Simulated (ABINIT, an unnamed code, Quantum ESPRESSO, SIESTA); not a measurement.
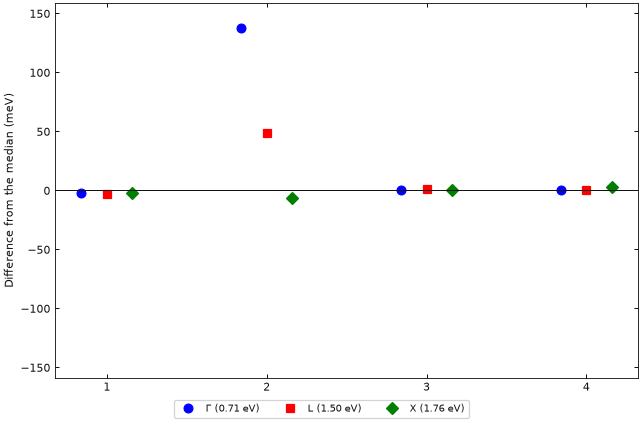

Lowest conduction level at each named k point, counted from the valence-band top at Γ, for zincblende InP, space group F-43m (No. 216), 2 atoms in the primitive cell; cubic a = 5.861 Å. Four programs ran PBE (no spin polarisation, no spin-orbit coupling) on the same cell and 6×6×6 k mesh. The plot shows each result less the median of the plane-wave and all-electron runs, which the legend gives.

### The programs are ABINIT, the unnamed code (PAW made for the crystal), Quantum ESPRESSO and SIESTA. Which number lies farthest out, and which program is it likely to be?

Number 2, off by +138 meV at Γ; it is SIESTA (local basis). The numbers: 1 ABINIT; 2 SIESTA; 3 the unnamed code (PAW made for the crystal); 4 Quantum ESPRESSO.

The plane-wave and all-electron programs (Quantum ESPRESSO, the unnamed code (PAW made for the crystal) and ABINIT) agree within 5 meV at these points. SIESTA departs by up to +138 meV (at Γ).

```
                          program          kind  valence electrons  Γ (eV)  L (eV)  X (eV)
                           ABINIT   plane waves                 18   0.710   1.497   1.761
                           SIESTA   local basis                 18   0.850   1.549   1.757
unnamed code (PAW made for the crystal)  all-electron                  –   0.712   1.501   1.763
                 Quantum ESPRESSO   plane waves                 18   0.712   1.500   1.766
```

Settings. PseudoDojo NC SR PBE v0.4.1 standard, 844 eV cutoff, Fermi-Dirac smearing of 0.05 eV (ABINIT 10.8.3 (patched build)). PseudoDojo 0.4 standard (PBE files), Fermi-Dirac smearing of 0.05 eV (SIESTA 5.4.2). PAW data sets made for the crystal, Fermi-Dirac smearing of 0.05 eV (unnamed code). SG15 PBE 1.2, 952 eV cutoff, Fermi-Dirac smearing of 0.05 eV (Quantum ESPRESSO 7.5).

Spin-orbit coupling is left out, which matters for In. LDA, GGA and most meta-GGA functionals understate gaps. SIESTA: the basis of atomic orbitals isn't converged, which shifts gaps and empty levels.

Wall times with 2 atoms in the input: PBE single point in the unnamed code, 8.8 s on one thread. The hosts were shared with other jobs. The unnamed code was a development build.
